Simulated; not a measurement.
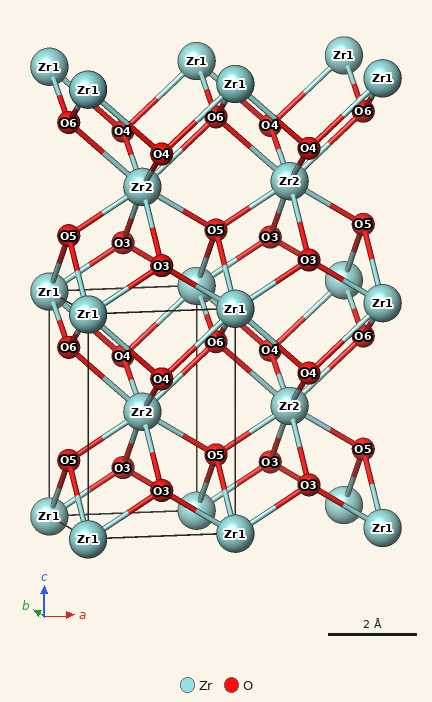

Figure 1. The input geometry of run A (ball-and-stick view of the cell of the calculation, set on other vectors, repeated 2 × 1 × 2, seen slightly off an axis; atoms are numbered from 1 in the order of the input).

**ZrO$_{2}$: a changed input and its effect**

System: ZrO$_{2}$ (6 atoms in the cell).
Method of run A: DFT, r2SCAN, plane waves, PAW, no spin polarisation.

The structure derives from an entry of the Crystallography Open Database. The geometry comes from this level: r2SCAN (a point of a series of strains). Text and figures count atoms from 1; the logs count them from 0 in places.

## Input, run A
```yaml
crystal:
  lattice:
    - [3.6010266379, 0.0, 0.0]
    - [0.0, 3.4926357361, 0.0]
    - [0.0, 0.0, 5.227183601]
  atoms:
    - { symbol: Zr, position: [0.0, 0.0, -0.002054004] }
    - { symbol: Zr, position: [0.5, 0.5, 0.502054004] }
    - { symbol: O, position: [0.0, 0.5, 0.2024486981] }
    - { symbol: O, position: [0.0, 0.5, 0.6992582584] }
    - { symbol: O, position: [0.5, 0.0, 0.2975513019] }
    - { symbol: O, position: [0.5, 0.0, 0.8007417416] }
kpoints:
  mp_grid: { grid: [8, 8, 6] }
  band_path:
    path:
      - [0.0, 0.0, 0.0]
      - [0.0, 0.5, 0.0]
      - [0.5, 0.5, 0.0]
      - [0.0, 0.0, 0.5]
      - [0.0, 0.5, 0.5]
      - [0.5, 0.5, 0.5]
    npoints: 1
hamiltonian:
  xc: r2scan
scf:
  occupations: { method: fixed }
  n_extra_bands: 5
output:
  forces: true
  stress: true
  eigenvalues: true
```

Command:
```bash
dft run input.yaml --threads 4 --pin off --max-ram 4608MiB --backend cpu --events-out ev --progress --plain --runs-dir out
```

Hardware: 4 threads of Arm Neoverse V1, 24 GiB of memory available, shared host.

## Output, shortened to warnings, some set-up lines, iterations and results (run A)
```
Basis set: ecut = 500 eV, 1679 PW (Γ), exchange–correlation on 108×108×160 points (64 copies of the dense FFT grid, shifted against one another)
Symmetry: 8 space group operations
k-points: 100 of 384
Initial density: superposition of atomic densities (neutral atoms: chi_scale 0, normalization atom), corrected by the library's trained network
[...]
SCF iter   1: F=—  HF=-10676.084365 eV  |F-HF|=—  |Δ(HF+E_count)|=         —  Δρ=1.52e-2  dr2=1.76e-1  dr2_τ=4.08e-1  ethr=1.77e-3  ⟨swp⟩=4.5  Hψ=10859  notcnv=0  defer=165
SCF iter   2: F=—  HF=-10676.218813 eV  |F-HF|=—  |Δ(HF+E_count)|=   1.34e-1  Δρ=6.60e-3  dr2=1.28e-2  dr2_τ=6.10e-3  ethr=3.67e-4  ⟨swp⟩=2.0  Hψ=5570  notcnv=0  defer=205
SCF iter   3: F=—  HF=-10676.218447 eV  |F-HF|=—  |Δ(HF+E_count)|=   3.66e-4  Δρ=2.75e-3  dr2=2.18e-3  dr2_τ=3.39e-4  ethr=2.66e-5  ⟨swp⟩=2.1  Hψ=5370  notcnv=0  defer=299
SCF iter   4: F=—  HF=-10676.218504 eV  |F-HF|=—  |Δ(HF+E_count)|=   5.69e-5  Δρ=3.76e-4  dr2=3.68e-5  dr2_τ=9.86e-6  ethr=4.55e-6  ⟨swp⟩=2.0  Hψ=5079  notcnv=0  defer=299
SCF iter   5: F=—  HF=-10676.218529 eV  |F-HF|=—  |Δ(HF+E_count)|=   2.47e-5  Δρ=1.00e-4  dr2=5.32e-6  dr2_τ=7.29e-7  ethr=7.67e-8  ⟨swp⟩=2.0  Hψ=5181  notcnv=0  defer=100
SCF iter   6: F=—  HF=-10676.218528 eV  |F-HF|=—  |Δ(HF+E_count)|=   5.68e-7  Δρ=3.24e-5  dr2=4.75e-7  dr2_τ=7.96e-8  ethr=1.11e-8  ⟨swp⟩=2.0  Hψ=4339  notcnv=0  defer=101
SCF iter   7: F=-10676.218528 eV  HF=-10676.218528 eV  |F-HF|=5.92e-8  |Δ(HF+E_count)|=   8.66e-8  Δρ=1.14e-5  dr2=8.62e-8  dr2_τ=5.54e-9  ethr=2.08e-10  ⟨swp⟩=10.7  Hψ=13861 …
SCF 1 converged in 7 iterations: F = -10676.218528 eV  dr2 = 8.62e-8
NSCF: frozen V_eff on 6 k-points
SCF converged after 7 iterations
Free energy (F): -10676.218528 eV
Harris-Foulkes:  -10676.218528 eV  (|F-HF|=5.92e-8)
Internal energy: -10676.218528 eV  (E = F + TS)
E sigma→0 (E₀):  -10676.218528 eV
Fermi energy:    11.341081 eV
--- Per-component energies (eV) ---
  E_band       = -162.116619
  E_kinetic    = 1383.564190
  E_local      = -2302.771585  (includes V_loc(G=0)·N_el)
  E_nonlocal   = 339.531116
  E_hartree    = 763.221104
  E_xc         = -612.352018
  E_vxc        = -854.345719  (∫ρ·V_xc dr)
  E_paw        = -6579.754902  (= ΣΔE_a)
  E_vpaw       = -306.340030  (= ΣTr[D̂ρ^β])
  E_aug_tail   = 0.004018  (compensation charges beyond the density's cutoff)
  E_vtau       = 51.789144  (kinetic-family band-sum trace: ∫τ·v_τ [+ j·A + Jᵃ·Aᵃ] dr)
  E_ewald      = -3667.203204
  E_core_change = -0.457247  (= ΣΔE_core)
  E_smearing   = -0.000000  (= −TS)
  E_closure    = 0.000000  (closes the sum)
  Σ components = -10676.218528   (vs F -10676.218528, Δ=0.00e0)
--- Forces (eV/Å), atoms counted from 1 ---
  atom   1  Zr    -0.00000000     0.00000000     0.00035312
  atom   2  Zr     0.00000000    -0.00000000    -0.00035312
  atom   3  O      0.00000000    -0.00000000     0.00076893
  atom   4  O     -0.00000000     0.00000000     0.00442173
  atom   5  O     -0.00000000     0.00000000    -0.00076893
  atom   6  O      0.00000000    -0.00000000    -0.00442173
  max |Σ_I F_I| component: 0.00e0 eV/Å
--- Stress (GPa, compression-positive) ---
        7.421741       0.000000       0.000000
        0.000000      12.461241       0.000000
        0.000000       0.000000       2.385540
  P = ⅓ Tr σ = 7.4228 GPa (74.228 kbar)
```

The input of run B differs as follows (lines with − go, lines with + come):
```diff
-  xc: r2scan
+  xc: pbe
-  occupations: { method: fixed }
+  occupations: { method: fermi_dirac, width: 0.02 }
+  write_density: true
+  write_potential: true
+  elf: true
+  volumetric_format: npy
```

What does this change do to the results?

The total energies belong to different methods, so their difference says nothing on which is more stable or more accurate. The gap on the mesh goes from 4.67 to 4.12 eV. The pressure goes from 7.42 to 11.12 GPa. The largest force goes from 0.004 to 0.040 eV/Å. The functional changes from r2SCAN to PBE. The SCF takes 6 iterations against 7. The default cutoff goes from 500 to 420 eV with the change. The plane waves at Γ go from 1679 to 1279. On the same kind of shared host run B took about 0.44 times as long.

## Output, shortened to warnings, some set-up lines, iterations and results (run B)
```
Basis set: ecut = 420 eV, 1279 PW (Γ), exchange–correlation on 50×48×72 points (8 copies of the dense FFT grid, shifted against one another)
Symmetry: 8 space group operations
k-points: 100 of 384
Initial density: superposition of atomic densities (neutral atoms: chi_scale 0, normalization atom), corrected by the library's trained network
[...]
SCF iter   1: F=—  HF=-10647.708437 eV  |F-HF|=—  |Δ(HF+E_count)|=         —  Δρ=3.39e-3  dr2=1.68e-3  ethr=1.77e-3  ⟨swp⟩=5.9  Hψ=12222  notcnv=0
SCF iter   2: F=—  HF=-10647.708374 eV  |F-HF|=—  |Δ(HF+E_count)|=   6.26e-5  Δρ=1.73e-3  dr2=4.45e-4  ethr=3.49e-6  ⟨swp⟩=2.0  Hψ=6353  notcnv=0  defer=31
SCF iter   3: F=—  HF=-10647.708651 eV  |F-HF|=—  |Δ(HF+E_count)|=   2.77e-4  Δρ=3.97e-4  dr2=6.90e-5  ethr=9.27e-7  ⟨swp⟩=2.0  Hψ=4357  notcnv=0  defer=31
SCF iter   4: F=—  HF=-10647.708534 eV  |F-HF|=—  |Δ(HF+E_count)|=   1.17e-4  Δρ=8.37e-5  dr2=1.94e-6  ethr=1.44e-7  ⟨swp⟩=2.0  Hψ=4326  notcnv=0  defer=31
SCF iter   5: F=—  HF=-10647.708536 eV  |F-HF|=—  |Δ(HF+E_count)|=   2.25e-6  Δρ=2.19e-5  dr2=1.88e-7  ethr=4.05e-9  ⟨swp⟩=2.5  Hψ=5018  notcnv=0  defer=31
SCF iter   6: F=-10647.708536 eV  HF=-10647.708536 eV  |F-HF|=3.25e-8  |Δ(HF+E_count)|=   3.76e-8  Δρ=1.12e-5  dr2=4.99e-8  ethr=2.08e-10  ⟨swp⟩=11.5  Hψ=19361  notcnv=0
SCF 1 converged in 6 iterations: F = -10647.708536 eV  dr2 = 4.99e-8
NSCF: frozen V_eff on 6 k-points
SCF converged after 6 iterations
Free energy (F): -10647.708536 eV
Harris-Foulkes:  -10647.708536 eV  (|F-HF|=3.25e-8)
Internal energy: -10647.708536 eV  (E = F + TS)
E sigma→0 (E₀):  -10647.708536 eV
Fermi energy:    13.742188 eV
--- Per-component energies (eV) ---
  E_band       = -122.574896
  E_kinetic    = 1380.722785
  E_local      = -2303.296403  (includes V_loc(G=0)·N_el)
  E_nonlocal   = 343.222200
  E_hartree    = 762.435212
  E_xc         = -625.167939
  E_vxc        = -767.341065  (∫ρ·V_xc dr)
  E_paw        = -6538.431270  (= ΣΔE_a)
  E_vpaw       = -300.759371  (= ΣTr[D̂ρ^β])
  E_aug_tail   = 0.010082  (compensation charges beyond the density's cutoff)
  E_ewald      = -3667.203204
  E_smearing   = -0.000000  (= −TS)
  E_closure    = 0.000000  (closes the sum)
  Σ components = -10647.708536   (vs F -10647.708536, Δ=0.00e0)
--- Forces (eV/Å), atoms counted from 1 ---
  atom   1  Zr    -0.00000000     0.00000000    -0.01136851
  atom   2  Zr     0.00000000    -0.00000000     0.01136851
  atom   3  O      0.00000000    -0.00000000     0.03950028
  atom   4  O     -0.00000000     0.00000000     0.01771069
  atom   5  O     -0.00000000     0.00000000    -0.03950028
  atom   6  O      0.00000000    -0.00000000    -0.01771069
  max |Σ_I F_I| component: 3.47e-18 eV/Å
--- Stress (GPa, compression-positive) ---
       11.120871       0.000000       0.000000
        0.000000      15.930737       0.000000
        0.000000       0.000000       6.309576
  P = ⅓ Tr σ = 11.1204 GPa (111.204 kbar)
```

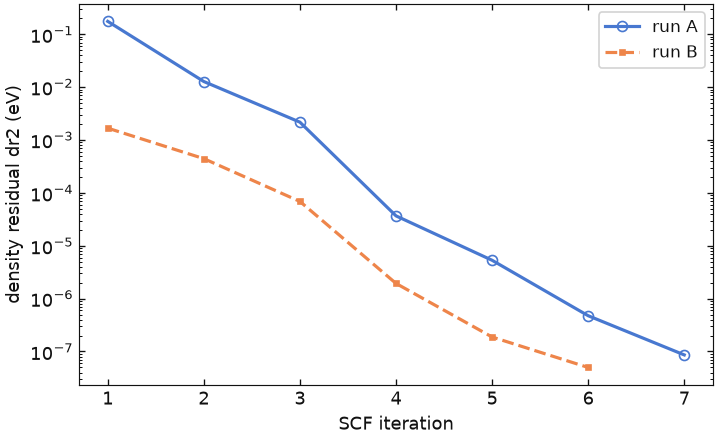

Figure 2. Convergence of the two runs: density residual dr2 against the SCF iteration. Run A takes 7 iterations in all, and run B takes 6.

## The two runs side by side

| quantity | run A | run B |
| --- | --- | --- |
| outcome | converged | converged |
| free energy per atom (eV) | −1779.3698 | −1774.6181 |
| gap on the mesh (eV) | 4.67 | 4.12 |
| pressure (GPa) | 7.42 | 11.12 |
| largest force (eV/Å) | 0.004 | 0.040 |
| SCF iterations | 7 | 6 |
| irreducible k-points | 100 | 100 |
| plane waves at Γ | 1679 | 1279 |
| wall time (shared host) | 9 s | 3.9 s |
